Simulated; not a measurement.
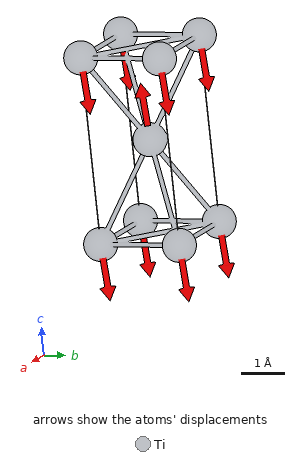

Phonons of crystalline Ti, at the zone centre of a doubled cell. The levels lie at 104 (×2), 151 cm⁻¹. One mode is drawn. The red arrows give the relative displacements of the atoms. Style: ball-and-stick. Shown: the cell of the calculation, slightly off an axis.

All numbers below come from DFT r2SCAN, scalar-relativistic, plane waves, PAW. Settings: plane-wave cutoff 500 eV; k-point mesh 24 × 24 × 24; occupations gaussian; smearing width 0.15 eV; no spin polarisation.

Which of these frequencies is the drawn mode's?

The level at 151 cm⁻¹. This is a non-degenerate mode, the highest level (the three translations aside). All motion is along [1 1 −3] of the drawn cell; atoms of one kind move against one another, with no net shift of their sublattice. It changes sign from one half of the doubled cell to the other: it belongs to the zone boundary, q = (0, 0, 1/2) in the reciprocal vectors of the undoubled cell.

Timing: the r2SCAN phonon run behind this took 2.1 min of wall time on 2 threads of Intel Xeon 6975P-C (Granite Rapids), with a peak memory of 3.2 GiB. The host was shared with other jobs. The program was a development build.
